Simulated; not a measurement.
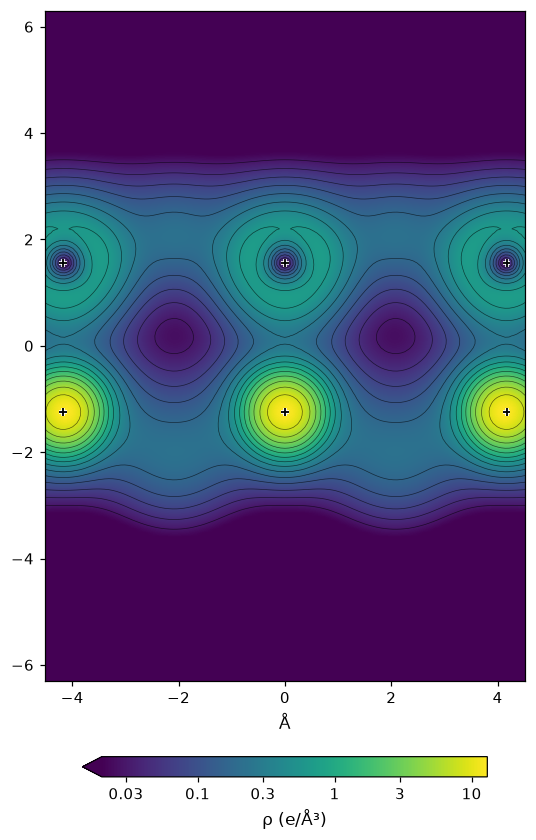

The valence pseudo-density on a plane through atoms (crosses mark nuclei in the plane).

The calculation used an electronic-structure code, DFT PBE+D3(BJ), scalar-relativistic, plane waves, PAW.

Candidates:
A. Ti$_{16}$SiH$_{6}$C$_{17}$ (slab), a = 6.07 Å, b = 6.07 Å, c = 26.81 Å, α = 90.00°, β = 90.00°, γ = 90.00°. Relaxed with some atoms held in place (force components of up to 1.5 eV/Å remain on those); computed without spin polarisation.
B. InP (slab), a = 8.33 Å, b = 8.33 Å, c = 20.25 Å, α = 90.00°, β = 90.00°, γ = 120.00°. Relaxed with some atoms held in place (force components of up to 0.4 eV/Å remain on those).
C. BN, a = 2.51 Å, b = 2.51 Å, c = 9.88 Å, α = 90.00°, β = 90.00°, γ = 120.00°. Space group R3m; a structure from a database of computed crystals, not necessarily the ambient phase.

**Which candidate gave the map?**

Candidate B: InP on the (100) plane of the calculation cell, a cut from vacuum to vacuum, which holds In and P. In–P (2.81 Å): ρ at the midpoint is about 0.27 e/Å³.

Wall-clock times: PBE+D3(BJ) cell relaxation (2 atoms), 17 s on 2 threads of Arm Neoverse V2; PBE+D3(BJ) relaxation (2 runs, 16 to 40 atoms), 24 s to 36 min each on 4 threads of Arm Neoverse V1. Each time covers all that its run computed. The hosts were shared with other jobs. The program was a development build.
